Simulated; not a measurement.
# Sr$_{3}$MgSi$_{2}$O$_{8}$: what the fields show

Sr$_{3}$MgSi$_{2}$O$_{8}$, 56 atoms, a = 9.58 Å, b = 5.51 Å, c = 14.04 Å, α = 90.00°, β = 90.90°, γ = 90.00°.

Space group C2/c; a structure from a database of computed crystals, not necessarily the ambient phase; not relaxed (largest force 0.9 eV/Å); computed pressure about −4 GPa in this cell.

Method: DFT, r2SCAN, plane-wave PAW, default files, scalar-relativistic.

In a PAW calculation such maps are meaningful between the atoms, not at the nuclei.

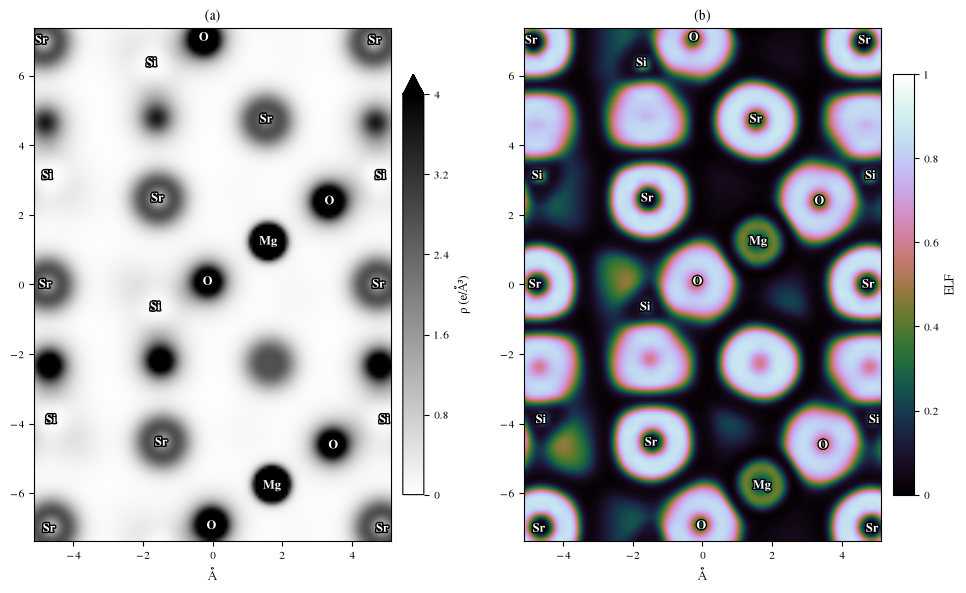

Figure 1. (a) valence electron density; (b) electron localisation function on the (010) plane of the conventional cell.

### Read the bonding off the picture.

Atoms in the plane: Sr, Mg, Si and O. Atoms just off the plane (Sr, 0.4 Å away and O, 0.3 Å away) can leave unmarked features too. Mg–O (2.11 Å): ρ at the midpoint is about 0.31 e/Å³; the ELF peaks at about 0.85 in the valence shell of O, 0.6 Å from its nucleus, and is about 0.30 at the midpoint: an ionic contact with no shared pair. Si–O (1.66 Å): ρ is about 1.2 e/Å³ halfway; the ELF peaks at about 0.85 between the atoms. Between the atoms the lowest density in this plane is 0.03 e/Å³. The features right at Sr lie inside the PAW spheres, where the map follows smoothed inner orbitals and isn't to be read closely.

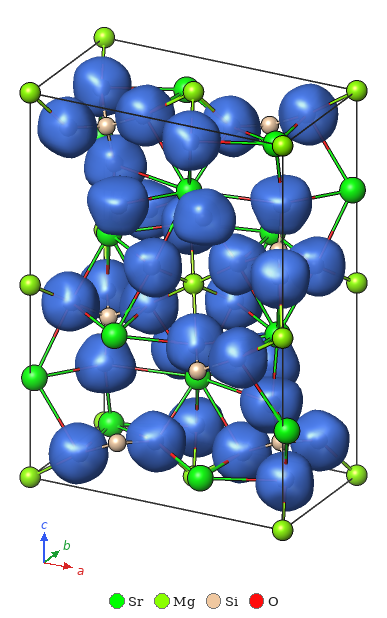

Figure 2. Isosurface of the electron localisation function at 0.6 (blue), seen at an oblique angle. Only the valence region is drawn (cores and ρ < 0.01 e/Å³ removed). Sticks mark near contacts.

### Identify the bonds, lone pairs and shells in this picture.

The ELF exceeds this value in 32 regions on O in which the atom's valence shell and bonds are merged, counted in one cell of 56 atoms. Regions shared between cells count once.


Si–O (1.62 Å): the ELF peaks at about 0.85 between the atoms. Mg–O (2.08 Å): the ELF peaks at about 0.85 in the valence shell of O, 0.6 Å from its nucleus, and is about 0.30 at the midpoint (an ionic contact with no shared pair).

### Metal or insulator at this level of theory?

It is gapped, with a Kohn–Sham gap of 5.4 eV on the k-point mesh (the band edges may lie off the mesh, which would make the gap smaller).

Cost: the run behind this (28 atoms in its input) took 3.4 min on one thread of Arm Neoverse V1. Command: `dft run input.yaml --threads 1 --pin off --max-ram 2560MiB --backend cpu --events-out ev --progress --plain --runs-dir out`. The host was shared, and the program was a development build.
